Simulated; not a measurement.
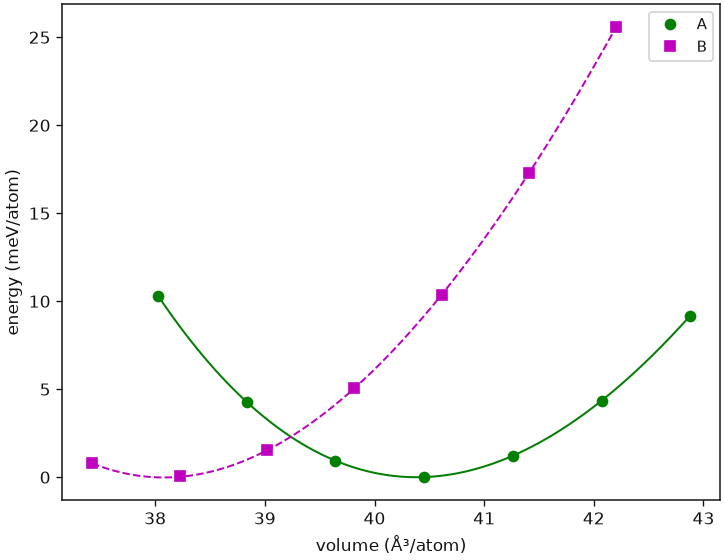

The figure compares two calculations of the energy against volume, each curve from its own zero. The first is for CsSnBr₃, space group Pm-3m (No. 221).

The cell holds 5 atoms.

Method: all-electron LAPW DFT, no spin polarisation; energies at scaled volumes of the given cell, shape and fractions fixed, counted from the fit's minimum, third-order Birch-Murnaghan fit. Level: PBEsol.

- k mesh: 5×5×5
- occupations: Fermi–Dirac
- smearing width: 0.05 eV
- potentials: all electron LAPW, scalar relativistic
- program settings: basis error eV/atom 0.001

In the second, Sn is replaced by Pb on all its sites, which gives CsPbBr₃ in the same structure.

Question: Which of A and B is the second calculation, and what did the change do?

Answer: A. The equilibrium volume rises from 38.08 to 40.38 Å³/atom (+6.0 %) and the bulk modulus falls from 22.3 to 21.4 GPa (−4.0 %).

For CsPbBr₃, limits of the calculation: spin-orbit coupling left out, heavy elements.

V0 and the bulk modulus come from third-order Birch–Murnaghan fits.

Timing: of two timed runs behind this (PBEsol equation of state; inputs of 5 atoms), the shorter took 42 s of wall time and the longer 71 s, on 4 threads of AMD EPYC 7R13 (Zen 3) or Arm Neoverse V1. The hosts were shared, so the times are rough. The program was a development build.
